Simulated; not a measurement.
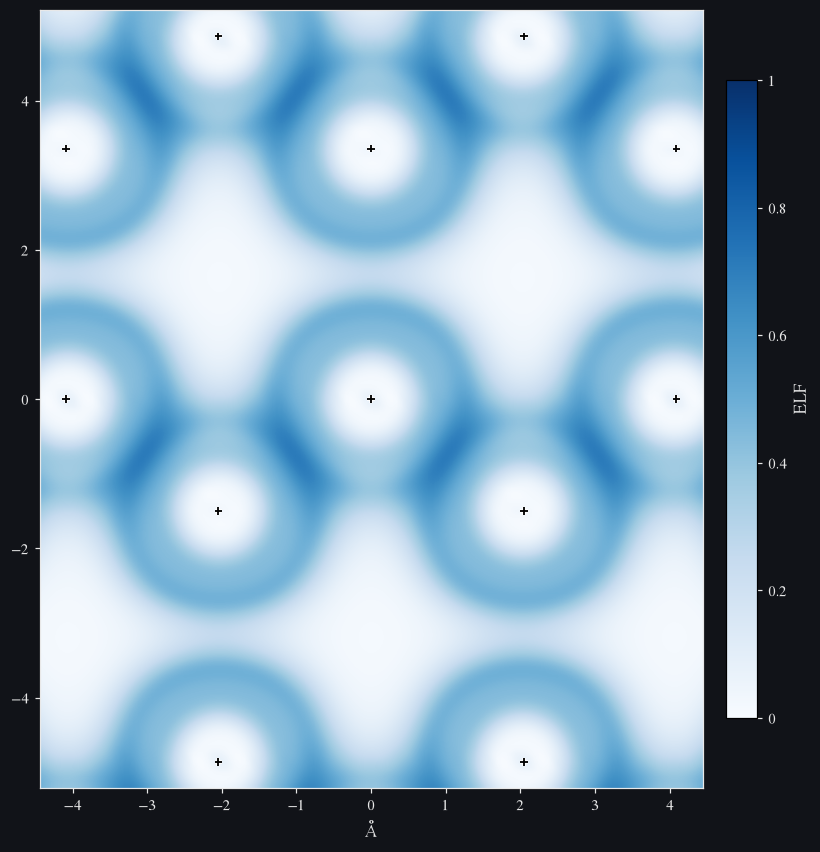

The ELF on a plane through atoms (crosses mark nuclei in the plane).

Method: Kohn-Sham DFT of a periodic cell, PBE, built-in PAW.

Candidates:
A. TiAs, a = 3.70 Å, b = 4.92 Å, c = 3.59 Å, α = 90.00°, β = 90.00°, γ = 90.00°. Space group Cmmm; a generated structure, not necessarily the stable one.
B. NiCl2, a = 3.52 Å, b = 3.52 Å, c = 17.22 Å, α = 90.00°, β = 90.00°, γ = 120.00°. Space group R-3m; not relaxed (largest force 1.1 eV/Å); computed pressure about −4 GPa in this cell; spin-polarised.
C. Ge, a = 4.09 Å, b = 4.09 Å, c = 3.33 Å, α = 90.00°, β = 90.00°, γ = 120.00°. Space group P-3m1; a generated structure, not necessarily the stable one.

### Which system is this?

Candidate C: Ge on the (101̄) plane of the conventional cell, which holds Ge. Ge–Ge (2.54 Å): the ELF peaks at about 0.70 between the atoms.

Timing: 3 timed runs behind this (PBE single point; inputs of 2 to 3 atoms) took 2.3 to 13 s of wall time each, on 1 to 2 threads of Arm Neoverse V1 or Intel Xeon at 2.3 GHz. The hosts were shared, and the program was a development build.
